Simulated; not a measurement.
Single-point calculation of SiC (part 2 of 2)

The same run, continued: SiC (slab, 24 atoms in the cell); DFT PBE+D3(BJ), scalar-relativistic, plane waves, PAW, no spin polarisation; cutoff 420 eV, 3×3×1 k-mesh, Gaussian smearing of 0.05 eV. The structure derives from an entry of the Crystallography Open Database. It belongs to a series of runs on one base structure; here: the slab at its places in the relaxed adsorbed structure.

Output, continued
```
  k-point 1: bands = ["-16.2850", "-14.9589", "-14.8965", "-13.8393", "-13.7275", "-13.6085", "-12.7901", "-12.7754", "-12.6966", "-11.4827", "-10.6515", "-10.6202", "-9.3484", "-9.2553", "-8.6580", "-8.5933", "-8.4895", "-8.1747", "-7.7294", "-6.9973", "-6.9773", "-6.4640", "-6.2323", "-6.2038", "-5.5011", "-5.3577", "-5.3229", "-5.2464", "-5.1964", "-4.9953", "-4.5945", "-4.4240", "-4.1061", "-3.9596", "-3.9306", "-3.8279", "-3.5533", "-3.4789", "-3.0219", "-3.0027", "-2.7260", "-2.1442", "-1.5409", "-1.0275", "-0.7884", "-0.7810", "-0.5912", "-0.5136", "-0.2669", "-0.1249", "0.0192", "0.5721", "1.6122", "2.4530", "2.5496", "3.0992", "3.3472", "3.7236", "3.8683", "4.1224", "4.1572", "4.3707", "4.5360", "4.6255", "4.8348", "5.1630", "5.3725", "5.4307", "5.6174", "5.8406", "5.9379", "6.0843"]
  k-point 2: bands = ["-16.2897", "-14.9870", "-14.8463", "-13.8482", "-13.7270", "-13.6223", "-12.8104", "-12.7598", "-12.6890", "-11.4835", "-10.6349", "-10.6344", "-9.4388", "-9.1503", "-8.6774", "-8.5574", "-8.5187", "-8.1883", "-7.7180", "-6.9934", "-6.9908", "-6.4766", "-6.1960", "-6.1825", "-5.5063", "-5.3422", "-5.3114", "-5.2862", "-5.1183", "-5.0376", "-4.6113", "-4.4975", "-4.1227", "-3.9818", "-3.8901", "-3.8099", "-3.6294", "-3.4028", "-3.0114", "-3.0044", "-2.7204", "-2.1446", "-1.5398", "-1.0213", "-0.7866", "-0.7807", "-0.5576", "-0.4970", "-0.2291", "-0.1210", "-0.0338", "0.5470", "1.5775", "2.2805", "2.6676", "3.0933", "3.3861", "3.6651", "3.9449", "4.0125", "4.1835", "4.4500", "4.5523", "4.6860", "4.8161", "5.1734", "5.2449", "5.4324", "5.6863", "5.8389", "6.0171", "6.0515"]
  k-point 4: bands = ["-16.2860", "-14.9694", "-14.8814", "-13.8514", "-13.7239", "-13.6037", "-12.7937", "-12.7682", "-12.6990", "-11.4828", "-10.6528", "-10.6191", "-9.3487", "-9.2580", "-8.6597", "-8.5903", "-8.4910", "-8.1892", "-7.7138", "-7.0004", "-6.9748", "-6.4571", "-6.2467", "-6.1973", "-5.4988", "-5.3458", "-5.3252", "-5.2704", "-5.1969", "-4.9716", "-4.5957", "-4.4274", "-4.1055", "-3.9583", "-3.9237", "-3.8297", "-3.5830", "-3.4541", "-3.0215", "-3.0040", "-2.7225", "-2.1444", "-1.5406", "-1.0283", "-0.7869", "-0.7737", "-0.5998", "-0.5145", "-0.2626", "-0.1196", "-0.0305", "0.6077", "1.6111", "2.4273", "2.5828", "3.1025", "3.3543", "3.7242", "3.8701", "4.1032", "4.1565", "4.3653", "4.5055", "4.6575", "4.8355", "5.1707", "5.3933", "5.4261", "5.5989", "5.8270", "5.8962", "6.1098"]
```

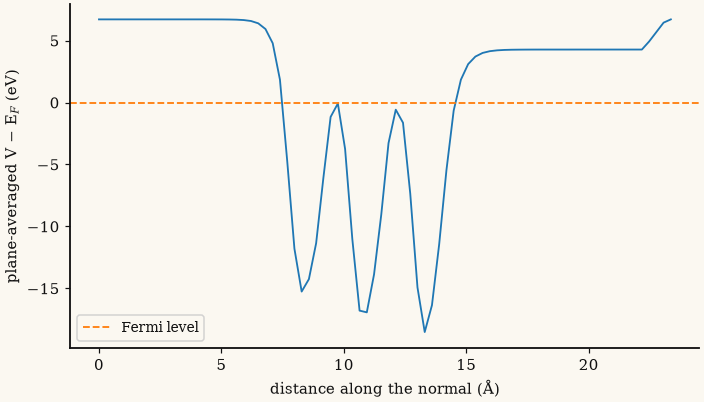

Fig. 1: Plane average of the electrostatic potential energy of an electron across the cell, from the Fermi level. The vacuum level lies 4.28 eV above the Fermi level on the upper side and 6.71 eV on the lower.

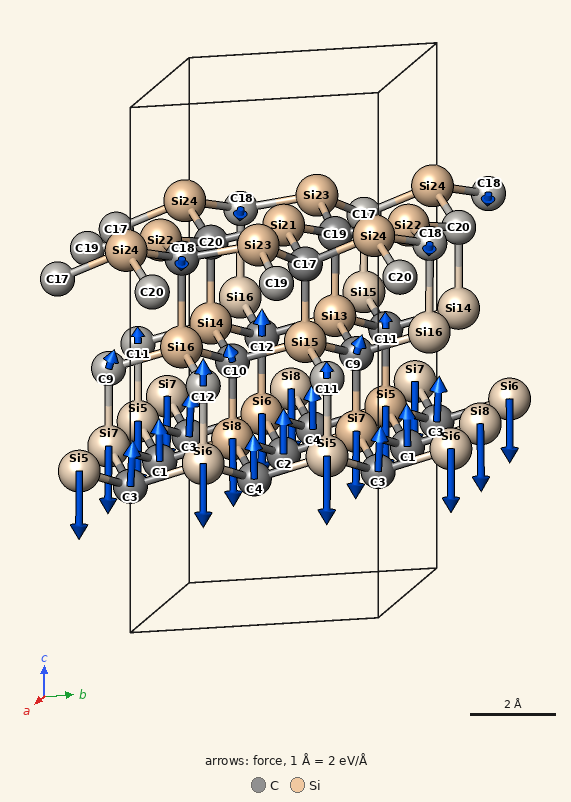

Fig. 2: Forces on the atoms as blue arrows (ball-and-stick view of the cell of the calculation, with the vacuum cut short, seen slightly off an axis; neighbours outside the cell are drawn fainter; atoms are numbered from 1 in the order of the input); the smallest are left out. The largest act on Si5 (3.37 eV/Å); Si8 (3.32 eV/Å); Si7 (3.31 eV/Å); Si6 (3.14 eV/Å), among others. The geometry is not a stationary point of this energy.

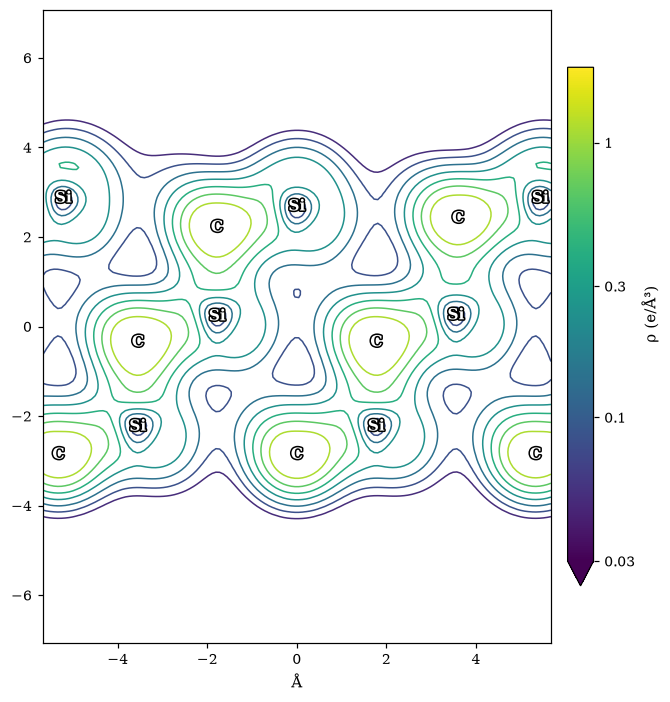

Fig. 3: Valence electron density on the (110) plane of the calculation cell, a cut from vacuum to vacuum. Atoms in the plane: C and Si. Si–C (1.88 Å): ρ at the midpoint is about 0.89 e/Å³. Si–C (1.99 Å): ρ at the midpoint is about 0.69 e/Å³. The density dies away to nearly zero in the vacuum. In a PAW calculation such maps are meaningful between the atoms, not at the nuclei.

The run was set up as follows.

Input file
```yaml
crystal:
  lattice:
    - [6.1499993378, 0.0, 0.0]
    - [-3.0749996689, 5.3260556598, 0.0]
    - [0.0, 0.0, 23.649135111]
  atoms:
    - { symbol: C, position: [0.5, 0.0, 0.3382787558] }
    - { symbol: C, position: [0.5, 0.5, 0.3382787558] }
    - { symbol: C, position: [0.0, 0.0, 0.3382787558] }
    - { symbol: C, position: [0.0, 0.5, 0.3382787558] }
    - { symbol: Si, position: [0.1666666667, 0.8333333333, 0.3648201779] }
    - { symbol: Si, position: [0.1666666667, 0.3333333333, 0.3648201779] }
    - { symbol: Si, position: [0.6666666667, 0.8333333333, 0.3648201779] }
    - { symbol: Si, position: [0.6666666667, 0.3333333333, 0.3648201779] }
    - { symbol: C, position: [0.6666666667, 0.8333333333, 0.4444444444] }
    - { symbol: C, position: [0.6666666667, 0.3333333333, 0.4444444444] }
    - { symbol: C, position: [0.1666666667, 0.8333333333, 0.4444444444] }
    - { symbol: C, position: [0.1666666667, 0.3333333333, 0.4444444444] }
    - { symbol: Si, position: [0.3343151731, 0.6676582015, 0.4689383122] }
    - { symbol: Si, position: [0.3343344286, 0.1669822683, 0.4688078401] }
    - { symbol: Si, position: [0.8319964879, 0.6660220341, 0.4677889101] }
    - { symbol: Si, position: [0.8343954377, 0.1669892763, 0.469947697] }
    - { symbol: C, position: [0.8304812988, 0.6657676961, 0.5470613691] }
    - { symbol: C, position: [0.8483394281, 0.1724130092, 0.56149035] }
    - { symbol: C, position: [0.3335880269, 0.6688522344, 0.5529145843] }
    - { symbol: C, position: [0.3336791716, 0.1672142849, 0.5517220283] }
    - { symbol: Si, position: [0.5008232874, 0.5004828331, 0.5727249554] }
    - { symbol: Si, position: [0.5070097888, 0.0052372262, 0.5653715706] }
    - { symbol: Si, position: [0.0007676357, 0.5162540688, 0.5775752969] }
    - { symbol: Si, position: [0.0051980028, -0.0160942096, 0.580342382] }
basis:
  ecutwfc: 420
kpoints:
  mp_grid: { grid: [3, 3, 1] }
hamiltonian:
  xc: pbe
  dispersion: d3bj
scf:
  occupations: { method: gaussian, width: 0.05 }
output:
  forces: true
  eigenvalues: true
  write_density: true
  volumetric_format: npy
efield:
  axis: 3
  dipole_correction: true
  ramp_width: 0.04
```

Command:
```bash
dft run input.yaml --threads 2 --pin off --max-ram 6144MiB --backend cpu --events-out ev --progress --plain --runs-dir out
```

Results in brief

```tsv
quantity	value
outcome	converged
electrons treated	96
free energy	−10635.3298 eV
vacuum level above the Fermi level, top face	4.28 eV
vacuum level above the Fermi level, bottom face	6.71 eV
Fermi energy	−0.395 eV
gap on the k-point mesh	0.07 eV
work function (upper face)	4.28 eV
largest force (length of the vector)	3.367 eV/Å
hardware	2 threads of Arm Neoverse V1, 24 GiB of memory available, shared host
wall time	22 s (CPU time 44 s)
peak memory	1 GiB
```
